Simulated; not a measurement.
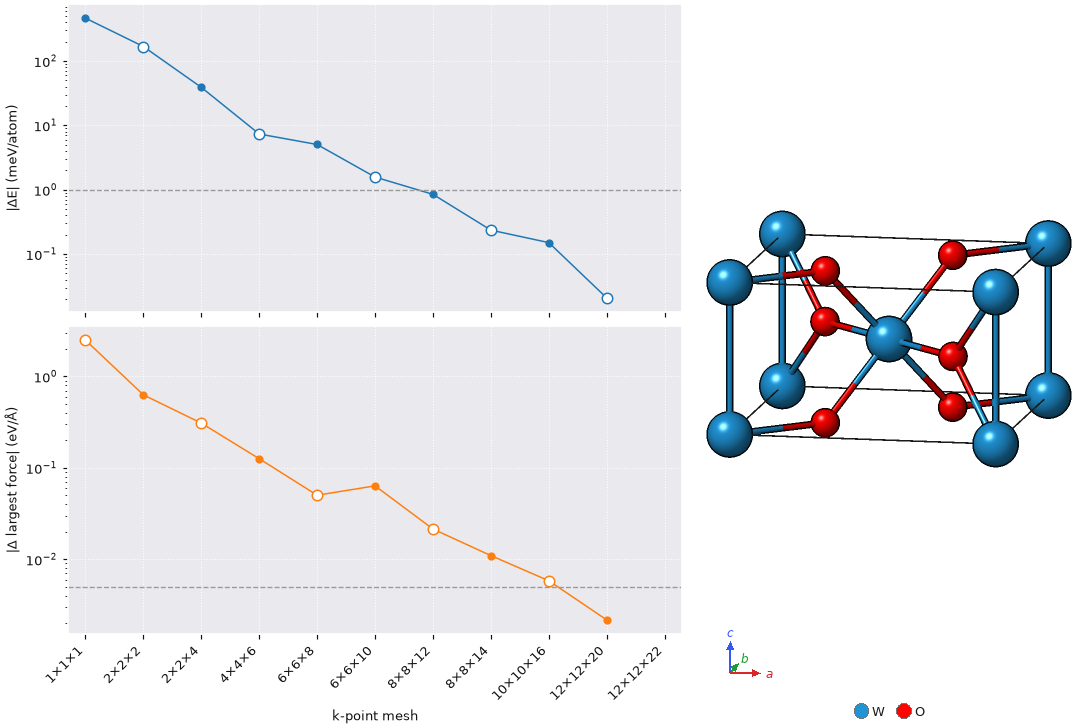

Beside the plot: the structure.

One cell, run at 11 values of the k-point mesh.
WO2 (P4_2/mnm, 6 atoms in the cell); DFT PBE, scalar-relativistic, plane waves, PAW; cutoff 420 eV, Gaussian smearing of 0.1 eV.
ΔE is the free energy less its value at the densest setting, 12×12×22.
Dashed lines or grey bands mark the tolerance: 1 meV/atom and 0.005 eV/Å.
On logarithmic panels, open markers lie below the reference value and filled ones above.
The atoms sit off their equilibrium sites.

Q: From which setting is the free energy converged to 1 meV/atom?

A: The free energy is within 1 meV/atom of the densest setting's value from 8×8×12 on. It is off by 460 meV/atom at 1×1×1, 7.3 meV/atom at 4×4×6 and 1.6 meV/atom at 6×6×10. The system is metallic at this level.

Q: How does the largest force behave (tolerance 0.005 eV/Å)?

A: The largest force is within 0.005 eV/Å of the densest setting's value from 12×12×20 on. It is off by 2.5 eV/Å at 1×1×1, 0.05 eV/Å at 6×6×8 and 0.0058 eV/Å at 10×10×16.

Cost: 11 timed runs behind this (PBE single point; inputs of 6 atoms) took 1 to 57 s of wall time each (median 8.1 s), on one thread of AMD EPYC 7R43 (Zen 3) or Intel Xeon Platinum 8259CL (Skylake/Cascade Lake). The hosts were shared, and the program was a development build.
